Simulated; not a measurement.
**Geometry relaxation, with input and output: La3Al**

- system: La3Al (P6₃/mmc, 8 atoms in the cell)
- method: DFT PBE, scalar-relativistic, plane waves, PAW, no spin polarisation

The structure derives from a Materials Project entry.

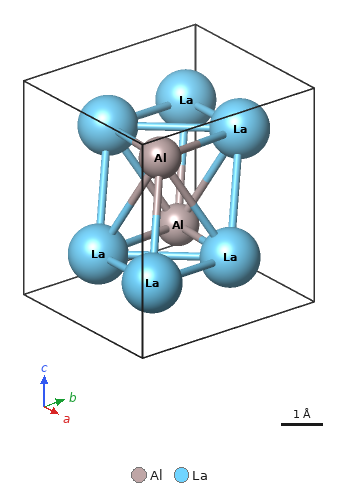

Figure 1. The input geometry (ball-and-stick view of the cell of the calculation, seen slightly off an axis). An atom can appear more than once, as a periodic image.

## Summary

- outcome: converged
- space group (tolerance 0.01 Å): P6₃/mmc (194)
- electrons treated: 72
- free energy: −38577.1872 eV
- Fermi energy: 10.867 eV
- gap on the k-point mesh: none (metallic)
- pressure: 0.01 GPa
- final volume: 247.14 Å³
- largest force (length of the vector) at the end: 0.001 eV/Å
- final cell: a = 7.222 Å, b = 7.222 Å, c = 5.472 Å, α = 90.00°, β = 90.00°, γ = 120.00°
- hardware: 8 threads of Intel Xeon @ 2.50GHz (Skylake/Cascade Lake), 32 GiB of memory available, shared host
- wall time: 19 s (CPU time 2.2 min)
- peak memory: 1.3 GiB

## The input
```yaml
crystal:
  lattice:
    - [7.27482994, 0.0, 0.0]
    - [-3.63741497, 6.30018753, 0.0]
    - [0.0, 0.0, 5.47585413]
  atoms:
    - { symbol: Al, position: [0.6666666667, 0.3333333333, 0.75] }
    - { symbol: Al, position: [0.3333333333, 0.6666666667, 0.25] }
    - { symbol: La, position: [0.182093875, 0.36418775, 0.75] }
    - { symbol: La, position: [0.63581225, 0.817906125, 0.75] }
    - { symbol: La, position: [0.182093875, 0.817906125, 0.75] }
    - { symbol: La, position: [0.817906125, 0.63581225, 0.25] }
    - { symbol: La, position: [0.36418775, 0.182093875, 0.25] }
    - { symbol: La, position: [0.817906125, 0.182093875, 0.25] }
basis:
  ecutwfc: 420
kpoints:
  mp_grid: { grid: [6, 6, 6] }
hamiltonian:
  xc: pbe
scf:
  occupations: { method: gaussian, width: 0.05 }
output:
  forces: true
  stress: true
  eigenvalues: true
relax:
  adjacent_minimum: "off"
  f_tol: 0.005
  max_steps: 80
  cell: { stress_tol: 0.05 }
```

Command:
```bash
dft run input.yaml --threads 8 --pin off --max-ram 14336MiB --backend cpu --events-out ev --progress --plain --runs-dir out
```

## Output
```
Engine: dft, x86_64-unknown-linux-gnu
Pseudopotentials: kind: paw
Pseudopotential: Al, paw, valence charge 3, recommended cutoff 420 eV (normal), Al.paw
Pseudopotential: La, paw, valence charge 11, recommended cutoff 420 eV (normal), La.paw
Functional definition: PBE
  parameter kappa = 0.804
  parameter beta = 0.06672455060314922
  exchange = pbe_x(kappa = kappa, mu = beta*pi^2/3)
  correlation = pbe_c(beta = beta)
Crystal: 8 atoms, lattice volume = 250.974 Å³
Basis set: ecut = 420 eV, 4867 PW (Γ), exchange–correlation on 100×100×80 points (8 copies of the dense FFT grid, shifted against one another)
Bands: 44, of which v1, the nominal top of the filled ones, is band 36 counted from 1 (35 counted from 0)
Symmetry: 24 space group operations
Space group: P63/mmc (ITA 194), of the structure as read, at distance tolerance 6.3e-5 Å
k-points: 28 of 216
Non-local potential: Al, projectors of the file, l = 0: 2, l = 1: 2, l = 2: 1
Non-local potential: La, projectors of the file, l = 0: 3, l = 1: 2, l = 2: 2, l = 3: 3
PAW form: soft (Blöchl's): semilocal exchange-correlation on the pseudo side does not see the compensation charge
PAW one-centre angular grid: Al, 110 points (default); XC on 64 Gauss nodes
PAW one-centre angular grid: La, 590 points (default); XC on 64 Gauss nodes
Initial density: superposition of atomic densities (neutral atoms: chi_scale 0, normalization atom), corrected by the library's trained network
Initial wavefunctions: pseudopotential atomic-orbital guess
Functional: x = pbe(κ = 0.804, μ = 0.2195149727645171), c = pbe(β = 0.06672455060314922)
SCF iter   1: F=—  HF=-38577.184805 eV  |F-HF|=—  |Δ(HF+E_count)|=         —  Δρ=3.28e-3  dr2=2.85e-2  ethr=1.77e-3  ⟨swp⟩=6.2  Hψ=6018  notcnv=0
preconditioner: auto → Kerker (q_TF=auto, 2.216 Å⁻¹)  [metal: Δε(μ)=0.016 eV  Ē_g=11.230 eV  σ=0.050 eV  W_gap=0.18  n_scr=44 (ndim 8)  ℏωp=18.2 eV  f_vac=0.000  D(μ)=10.38/eV (n_scr^D=82)]
SCF iter   2: F=—  HF=-38577.177937 eV  |F-HF|=—  |Δ(HF+E_count)|=   6.87e-3  Δρ=1.92e-3  dr2=8.77e-3  ethr=3.96e-5  ⟨swp⟩=2.7  Hψ=2587  notcnv=0  defer=59
SCF iter   3: F=—  HF=-38577.178415 eV  |F-HF|=—  |Δ(HF+E_count)|=   4.78e-4  Δρ=3.63e-4  dr2=3.28e-4  ethr=1.22e-5  ⟨swp⟩=2.0  Hψ=2003  notcnv=0  defer=59
SCF iter   4: F=—  HF=-38577.178463 eV  |F-HF|=—  |Δ(HF+E_count)|=   4.80e-5  Δρ=6.81e-5  dr2=1.38e-5  ethr=4.55e-7  ⟨swp⟩=2.9  Hψ=2208  notcnv=0  defer=59
SCF iter   5: F=—  HF=-38577.178430 eV  |F-HF|=—  |Δ(HF+E_count)|=   3.31e-5  Δρ=1.57e-5  dr2=6.36e-7  ethr=1.92e-8  ⟨swp⟩=2.2  Hψ=1845  notcnv=0  defer=59
SCF iter   6: F=-38577.178430 eV  HF=-38577.178430 eV  |F-HF|=1.69e-9  |Δ(HF+E_count)|=   9.94e-8  Δρ=3.32e-6  dr2=2.82e-8  ethr=1.39e-10  ⟨swp⟩=14.5  Hψ=6440  notcnv=0
SCF 1 converged in 6 iterations: F = -38577.178430 eV  dr2 = 2.82e-8
  greatest PAW one-centre occupation: 0.972 electrons in one spin orbital (limit 2), on the La atom at site 7 (counted from 0), in its partial waves of l = 0
relax step   1: F+E_penalty+E_count = -38577.17842976 eV  Δ(F+E_penalty+E_count) = +0.000e0 eV  max|allowed force component| = 4.380e-2 eV/Å  Δτ_max = 0.0000 Å  P = -0.538 GPa  Ω = 250.974 Å³  (6 SCF iters, dr2 threshold 1.00e-7 eV, accepted)
Crystal: 8 atoms, lattice volume = 246.675 Å³
Basis set: ecut = 420 eV, 4807 PW (Γ), exchange–correlation on 100×100×80 points (8 copies of the dense FFT grid, shifted against one another)
Initial density: handed on by an earlier stage of this run
Initial wavefunctions: those handed on with the density
iter 1 solved again at ethr=2.62e-5 eV; its pass at ethr=3.10e-3 eV (dr2=1.88e-2 eV) is discarded
SCF iter   1: F=—  HF=-38577.190599 eV  |F-HF|=—  |Δ(HF+E_count)|=         —  Δρ=1.32e-3  dr2=1.88e-2  ethr=2.62e-5  ⟨swp⟩=1.5  Hψ=7254  notcnv=0
preconditioner: auto → Kerker (q_TF=auto, 2.222 Å⁻¹)  [metal: Δε(μ)=0.018 eV  Ē_g=11.221 eV  σ=0.050 eV  W_gap=0.20  n_scr=44 (ndim 8)  ℏωp=18.3 eV  f_vac=0.000  D(μ)=10.42/eV (n_scr^D=82)]
SCF iter   2: F=—  HF=-38577.188000 eV  |F-HF|=—  |Δ(HF+E_count)|=   2.60e-3  Δρ=7.07e-4  dr2=5.77e-3  ethr=2.61e-5  ⟨swp⟩=1.4  Hψ=1249  notcnv=0
SCF iter   3: F=—  HF=-38577.187010 eV  |F-HF|=—  |Δ(HF+E_count)|=   9.90e-4  Δρ=1.02e-4  dr2=2.91e-5  ethr=8.02e-6  ⟨swp⟩=2.0  Hψ=1599  notcnv=0
SCF iter   4: F=—  HF=-38577.186978 eV  |F-HF|=—  |Δ(HF+E_count)|=   3.20e-5  Δρ=2.86e-5  dr2=7.06e-6  ethr=4.04e-8  ⟨swp⟩=2.0  Hψ=2222  notcnv=0
SCF iter   5: F=-38577.186977 eV  HF=-38577.186978 eV  |F-HF|=1.28e-7  |Δ(HF+E_count)|=   6.79e-7  Δρ=9.12e-6  dr2=3.20e-7  ethr=1.11e-9  ⟨swp⟩=8.9  Hψ=6605  notcnv=0
SCF 2 converged in 5 iterations: F = -38577.186977 eV  dr2 = 3.20e-7
relax step   2: F+E_penalty+E_count = -38577.18697739 eV  Δ(F+E_penalty+E_count) = -8.548e-3 eV  max|allowed force component| = 2.678e-2 eV/Å  Δτ_max = 0.0136 Å  P = +0.068 GPa  Ω = 246.675 Å³  energy of the carried Pulay correction = +3.081e-4 eV  (5 SCF iters, dr2 threshold 8.00e-7 eV, accepted)
Crystal: 8 atoms, lattice volume = 247.142 Å³
iter 1 solved again at ethr=3.37e-6 eV; its pass at ethr=3.10e-3 eV (dr2=2.42e-3 eV) is discarded
SCF iter   1: F=—  HF=-38577.187974 eV  |F-HF|=—  |Δ(HF+E_count)|=         —  Δρ=4.35e-4  dr2=2.64e-3  ethr=3.37e-6  ⟨swp⟩=1.9  Hψ=5882  notcnv=0
preconditioner: auto → Kerker (q_TF=auto, 2.221 Å⁻¹)  [metal: Δε(μ)=0.019 eV  Ē_g=11.227 eV  σ=0.050 eV  W_gap=0.21  n_scr=44 (ndim 8)  ℏωp=18.3 eV  f_vac=0.000  D(μ)=9.93/eV (n_scr^D=82)]
SCF iter   2: F=—  HF=-38577.187645 eV  |F-HF|=—  |Δ(HF+E_count)|=   3.30e-4  Δρ=2.38e-4  dr2=8.14e-4  ethr=3.37e-6  ⟨swp⟩=1.3  Hψ=1243  notcnv=0
SCF iter   3: F=—  HF=-38577.187514 eV  |F-HF|=—  |Δ(HF+E_count)|=   1.31e-4  Δρ=3.47e-5  dr2=6.02e-6  ethr=1.13e-6  ⟨swp⟩=2.0  Hψ=1538  notcnv=0
SCF iter   4: F=—  HF=-38577.187492 eV  |F-HF|=—  |Δ(HF+E_count)|=   2.14e-5  Δρ=1.03e-5  dr2=1.39e-6  ethr=8.36e-9  ⟨swp⟩=2.0  Hψ=2262  notcnv=0
SCF iter   5: F=—  HF=-38577.187492 eV  |F-HF|=—  |Δ(HF+E_count)|=   1.94e-7  Δρ=3.15e-6  dr2=1.25e-7  ethr=1.94e-9  ⟨swp⟩=2.0  Hψ=1431  notcnv=0
SCF iter   6: F=-38577.187492 eV  HF=-38577.187492 eV  |F-HF|=3.05e-9  |Δ(HF+E_count)|=   1.24e-8  Δρ=7.38e-7  dr2=4.32e-9  ethr=9.36e-11  ⟨swp⟩=8.5  Hψ=5565  notcnv=0
SCF 3 converged in 6 iterations: F = -38577.187492 eV  dr2 = 4.32e-9
  greatest PAW one-centre occupation: 0.972 electrons in one spin orbital (limit 2), on the La atom at site 6 (counted from 0), in its partial waves of l = 0
relax step   3: F+E_penalty+E_count = -38577.18749197 eV  Δ(F+E_penalty+E_count) = -5.146e-4 eV  max|allowed force component| = 4.544e-4 eV/Å  Δτ_max = 0.0038 Å  P = +0.008 GPa  Ω = 247.142 Å³  energy of the carried Pulay correction = +2.744e-4 eV  (6 SCF iters, dr2 threshold 6.74e-8 eV, accepted)
Initial wavefunctions: pseudopotential atomic-orbital guess (no wavefunctions were taken with the density)
iter 1 solved again at ethr=6.69e-8 eV; its pass at ethr=3.10e-3 eV (dr2=4.82e-5 eV) is discarded
SCF iter   1: F=—  HF=-38577.187263 eV  |F-HF|=—  |Δ(HF+E_count)|=         —  Δρ=6.63e-6  dr2=3.28e-8  ethr=6.69e-8  ⟨swp⟩=4.4  Hψ=9891  notcnv=0
preconditioner: auto → Kerker (q_TF=auto, 2.221 Å⁻¹)  [metal: Δε(μ)=0.019 eV  Ē_g=11.226 eV  σ=0.050 eV  W_gap=0.21  n_scr=44 (ndim 8)  ℏωp=18.3 eV  f_vac=0.000  D(μ)=10.07/eV (n_scr^D=82)]
SCF iter   2: F=—  HF=-38577.187238 eV  |F-HF|=—  |Δ(HF+E_count)|=   2.47e-5  Δρ=3.46e-6  dr2=4.99e-9  ethr=4.55e-11  ⟨swp⟩=3.0  Hψ=2641  notcnv=0
SCF iter   3: F=—  HF=-38577.187238 eV  |F-HF|=—  |Δ(HF+E_count)|=   2.99e-8  Δρ=1.07e-6  dr2=7.73e-10  ethr=6.93e-12  ⟨swp⟩=2.1  Hψ=2193  notcnv=0
SCF iter   4: F=-38577.187238 eV  HF=-38577.187238 eV  |F-HF|=7.28e-12  |Δ(HF+E_count)|=   2.66e-9  Δρ=9.09e-8  dr2=3.67e-11  ethr=1.00e-12  ⟨swp⟩=7.9  Hψ=6597  notcnv=0
SCF 4 converged in 4 iterations: F = -38577.187238 eV  dr2 = 3.67e-11
relax step   4: F+E_penalty+E_count = -38577.18723826 eV  Δ(F+E_penalty+E_count) = +2.537e-4 eV  max|allowed force component| = 5.180e-4 eV/Å  Δτ_max = 0.0000 Å  P = +0.007 GPa  Ω = 247.142 Å³  stress off target by 3.43e-2 GPa  SCF on the basis re-selected at this cell (its energy is not comparable with the rows above)  (4 SCF iters)
```

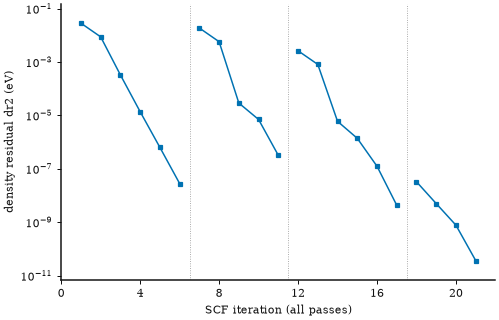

Figure 2. Convergence of the self-consistent field: density residual dr2 against the SCF iteration. The dotted lines part the SCF passes of the relaxation: geometry steps, rejected trials and re-solves on a re-selected basis. The passes take 6, 5, 6 and 4 iterations.

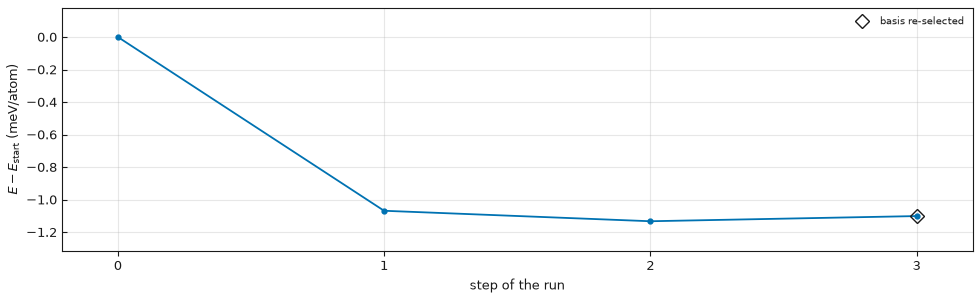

Figure 3. Progress of the relaxation, step by step (the first geometry is step 0 here and step 1 in the log).

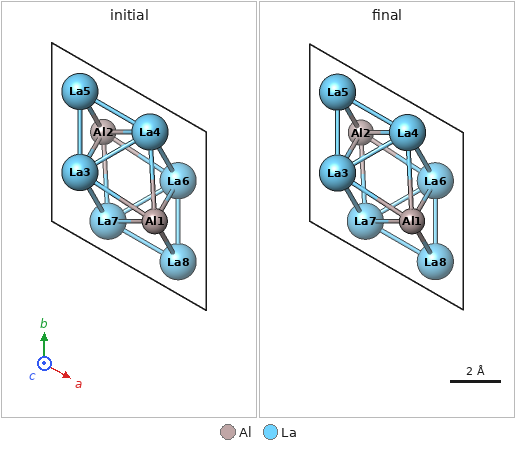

Figure 4. Before (left) and after (right) the relaxation, at one scale (ball-and-stick view of the cell of the calculation, along the c axis). The largest moves relative to the cell, 0.010 Å, are those of La3, La4, La5, La6, La7 and La8. Al stays in place. The volume changes by −1.5 %, with a = b 7.275 → 7.222 Å (−0.7 %), c 5.476 → 5.472 Å (−0.1 %). Distances before and after: Al1–La3 3.643 → 3.616 Å, La3–La7 3.572 → 3.554 Å, La3–La4 3.301 → 3.293 Å, Al1–La6 3.336 → 3.332 Å. The space group stays P6_3/mmc (No. 194). After 2 geometry steps the energy has fallen by 1.1 meV per atom. The largest force component goes from 0.044 to 0.00052 eV/Å. The pressure goes from −0.54 to 0.01 GPa. A last SCF at the same geometry on a re-selected plane-wave basis shifts the energy by +0.0 meV per atom. (Atoms are counted from 1 in the order of the input.)

```
basis re-selected at this cell: Δ(F+E_penalty+E_count) = +2.537e-4 eV, ΔP = -0.001 GPa vs the last step (what re-selecting the basis moved, of the pressure what is left beyond the Pulay correction that the steps carried, after the strain that the cell walked since its last selection, with what the two solves' SCF thresholds leave and, on support functions, any second-order correction that the steps lacked; it is no measure of the basis error at this ecutwfc). This SCF's stress stands 3.43e-2 GPa from its target on what of the cell is left free (relax.cell.stress_tol is 5.00e-2 GPa) and its largest allowed force component is 5.18e-4 eV/Å (relax.f_tol is 5.00e-3 eV/Å): within both
SCF converged after 4 iterations
Free energy (F): -38577.187238 eV
Harris-Foulkes:  -38577.187238 eV  (|F-HF|=7.28e-12)
Internal energy: -38577.174651 eV  (E = F + TS)
E sigma→0 (E₀):  -38577.180944 eV
Entropy (-TS):   -0.012588 eV (-1.573 meV/atom)
Fermi energy:    10.866702 eV
--- Per-component energies (eV) ---
  E_band       = -237.202773
  E_kinetic    = 1205.153156
  E_local      = -2103.824592  (includes V_loc(G=0)·N_el)
  E_nonlocal   = 590.618862
  E_hartree    = 700.428342
  E_xc         = -916.397272
  E_vxc        = -944.830868  (∫ρ·V_xc dr)
  E_paw        = -33431.131050  (= ΣΔE_a)
  E_vpaw       = -385.176163  (= ΣTr[D̂ρ^β])
  E_aug_tail   = -0.000005  (compensation charges beyond the density's cutoff)
  E_ewald      = -4622.022090
  E_smearing   = -0.012588  (= −TS)
  E_closure    = -0.000000  (closes the sum)
  Σ components = -38577.187238   (vs F -38577.187238, Δ=0.00e0)
--- Forces (eV/Å), atoms counted from 1 ---
  atom   1  Al     0.00000000     0.00000000    -0.00000000
  atom   2  Al     0.00000000    -0.00000000     0.00000000
  atom   3  La     0.00000000    -0.00051797     0.00000000
  atom   4  La     0.00044857     0.00025898    -0.00000000
  atom   5  La    -0.00044857     0.00025898    -0.00000000
  atom   6  La    -0.00000000     0.00051797    -0.00000000
  atom   7  La    -0.00044857    -0.00025898     0.00000000
  atom   8  La     0.00044857    -0.00025898     0.00000000
  max |Σ_I F_I| component: 1.14e-18 eV/Å
--- Stress (GPa, compression-positive) ---
       -0.006035      -0.000000       0.000000
        0.000000      -0.006035       0.000000
        0.000000       0.000000       0.034302
  P = ⅓ Tr σ = 0.0074 GPa (0.074 kbar)
--- Band table (eV; the first three rows and the last of 28) ---
  k-point 0: bands = ["-21.9873", "-21.7532", "-21.7054", "-21.7054", "-21.5931", "-21.5931", "-6.6889", "-6.3058", "-6.2911", "-5.9707", "-5.9707", "-5.8455", "-5.8455", "-5.7347", "-5.7347", "-5.3316", "-5.1679", "-5.1679", "-5.0744", "-4.8659", "-4.8659", "-4.7921", "-4.7921", "-4.7319", "5.5926", "6.2075", "8.6128", "8.8704", "9.6278", "9.6278", "9.7642", "9.7642", "9.8452", "10.2094", "10.5488", "10.5488", "10.6149", "10.6149", "11.9458", "11.9458", "11.9496", "12.0138", "12.0512", "12.3328"]
  k-point 1: bands = ["-21.9719", "-21.7692", "-21.6978", "-21.6978", "-21.6005", "-21.6005", "-6.6754", "-6.4305", "-6.1187", "-6.0933", "-6.0933", "-5.9241", "-5.9241", "-5.5547", "-5.5547", "-5.2943", "-5.1562", "-5.1383", "-5.1383", "-4.8672", "-4.8672", "-4.7885", "-4.7885", "-4.7753", "5.7772", "6.1602", "8.6864", "8.9618", "9.7128", "9.7128", "9.8045", "9.9035", "9.9035", "10.2045", "10.3452", "10.3452", "10.5649", "10.5649", "11.9218", "11.9218", "11.9595", "12.0671", "12.0901", "12.4373"]
  k-point 2: bands = ["-21.9297", "-21.8127", "-21.6771", "-21.6771", "-21.6209", "-21.6209", "-6.6391", "-6.5218", "-6.1935", "-6.1935", "-6.0746", "-6.0746", "-5.8933", "-5.3666", "-5.3055", "-5.3055", "-5.1904", "-5.1046", "-5.1046", "-4.8911", "-4.8658", "-4.8658", "-4.8007", "-4.8007", "6.1371", "6.1508", "8.4581", "9.3407", "9.8179", "9.8179", "10.0046", "10.0281", "10.0281", "10.2964", "10.2964", "10.4060", "10.6740", "10.6740", "11.6161", "11.7285", "11.7285", "11.9305", "12.1052", "12.2560"]
  k-point 27: bands = ["-21.8430", "-21.8430", "-21.6795", "-21.6795", "-21.6492", "-21.6492", "-6.2950", "-6.2950", "-6.1703", "-6.1703", "-5.8982", "-5.8982", "-5.7366", "-5.7366", "-5.5631", "-5.5631", "-5.4176", "-5.4176", "-4.9699", "-4.9699", "-4.8348", "-4.8348", "-4.8252", "-4.8252", "6.6569", "6.6569", "9.0492", "9.0492", "9.7635", "9.7635", "10.0054", "10.0054", "10.2749", "10.2749", "10.9218", "10.9218", "11.0522", "11.0522", "11.2165", "11.2165", "11.6510", "11.6510", "12.2747", "12.2747"]
--- Relaxed structure (3 steps of the walk, 3 accepted, 1 SCFs on fresh bases) ---
  F+E_penalty+E_count = -38577.18723826 eV   max|allowed force component| = 5.180e-4 eV/Å   (the final SCF, on the basis selected at the relaxed cell)
  cell:  # Å, volume = 247.1416 Å³
    - [7.221773756352612, 0.0, 3.701996606069317e-35]
    - [-3.610886878176306, 6.254239533385133, 4.561047908124944e-35]
    - [2.7865384595709625e-35, 5.573076919141925e-35, 5.471765219295006]
  atoms:
    - { symbol: Al, position: [0.6666666666666667, 0.3333333333333333, 0.7499999999999999] }
    - { symbol: Al, position: [0.33333333333333337, 0.6666666666666669, 0.25] }
    - { symbol: La, position: [0.18131727723026184, 0.3626345544605237, 0.7499999999999999] }
    - { symbol: La, position: [0.6373654455394764, 0.8186827227697383, 0.7499999999999999] }
    - { symbol: La, position: [0.18131727723026192, 0.8186827227697383, 0.7499999999999999] }
    - { symbol: La, position: [0.8186827227697381, 0.6373654455394763, 0.25] }
    - { symbol: La, position: [0.3626345544605236, 0.18131727723026184, 0.25] }
    - { symbol: La, position: [0.8186827227697382, 0.18131727723026184, 0.25] }
```

## Trajectory as extended XYZ (Å, eV, eV/Å), 4 frames, from step=1 to step=4
```
8
Lattice="7.2748 0.0000 0.0000 -3.6374 6.3002 0.0000 0.0000 0.0000 5.4759" Properties=species:S:1:pos:R:3:forces:R:3 step=1 energy=-38577.17843 pressure_GPa=-0.54
Al    3.6374    2.1001    4.1069    0.0000   0.0000   0.0000
Al    0.0000    4.2001    1.3690    0.0000   0.0000   0.0000
La    0.0000    2.2945    4.1069    0.0000  -0.0438   0.0000
La    1.6504    5.1530    4.1069    0.0379   0.0219   0.0000
La   -1.6504    5.1530    4.1069   -0.0379   0.0219   0.0000
La    3.6374    4.0057    1.3690    0.0000   0.0438   0.0000
La    1.9871    1.1472    1.3690   -0.0379  -0.0219   0.0000
La    5.2878    1.1472    1.3690    0.0379  -0.0219   0.0000
8
Lattice="7.2206 0.0000 0.0000 -3.6103 6.2532 0.0000 0.0000 0.0000 5.4632" Properties=species:S:1:pos:R:3:forces:R:3 step=2 energy=-38577.18698 pressure_GPa=0.07
Al    3.6103    2.0844    4.0974    0.0000   0.0000   0.0000
Al    0.0000    4.1688    1.3658    0.0000   0.0000   0.0000
La    0.0000    2.2638    4.0974    0.0000   0.0268   0.0000
La    1.6498    5.1213    4.0974   -0.0232  -0.0134   0.0000
La   -1.6498    5.1213    4.0974    0.0232  -0.0134   0.0000
La    3.6103    3.9894    1.3658    0.0000  -0.0268   0.0000
La    1.9605    1.1319    1.3658    0.0232   0.0134   0.0000
La    5.2601    1.1319    1.3658   -0.0232   0.0134   0.0000
8
Lattice="7.2218 0.0000 0.0000 -3.6109 6.2542 0.0000 0.0000 0.0000 5.4718" Properties=species:S:1:pos:R:3:forces:R:3 step=3 energy=-38577.18749 pressure_GPa=0.01
Al    3.6109    2.0847    4.1038    0.0000   0.0000   0.0000
Al    0.0000    4.1695    1.3679    0.0000   0.0000   0.0000
La    0.0000    2.2680    4.1038    0.0000  -0.0005   0.0000
La    1.6467    5.1202    4.1038    0.0004   0.0002   0.0000
La   -1.6467    5.1202    4.1038   -0.0004   0.0002   0.0000
La    3.6109    3.9862    1.3679    0.0000   0.0005   0.0000
La    1.9641    1.1340    1.3679   -0.0004  -0.0002   0.0000
La    5.2576    1.1340    1.3679    0.0004  -0.0002   0.0000
8
Lattice="7.2218 0.0000 0.0000 -3.6109 6.2542 0.0000 0.0000 0.0000 5.4718" Properties=species:S:1:pos:R:3:forces:R:3 step=4 energy=-38577.18724 pressure_GPa=0.01
Al    3.6109    2.0847    4.1038    0.0000   0.0000   0.0000
Al    0.0000    4.1695    1.3679    0.0000   0.0000   0.0000
La    0.0000    2.2680    4.1038    0.0000  -0.0005   0.0000
La    1.6467    5.1202    4.1038    0.0004   0.0003   0.0000
La   -1.6467    5.1202    4.1038   -0.0004   0.0003   0.0000
La    3.6109    3.9862    1.3679    0.0000   0.0005   0.0000
La    1.9641    1.1340    1.3679   -0.0004  -0.0003   0.0000
La    5.2576    1.1340    1.3679    0.0004  -0.0003   0.0000
```
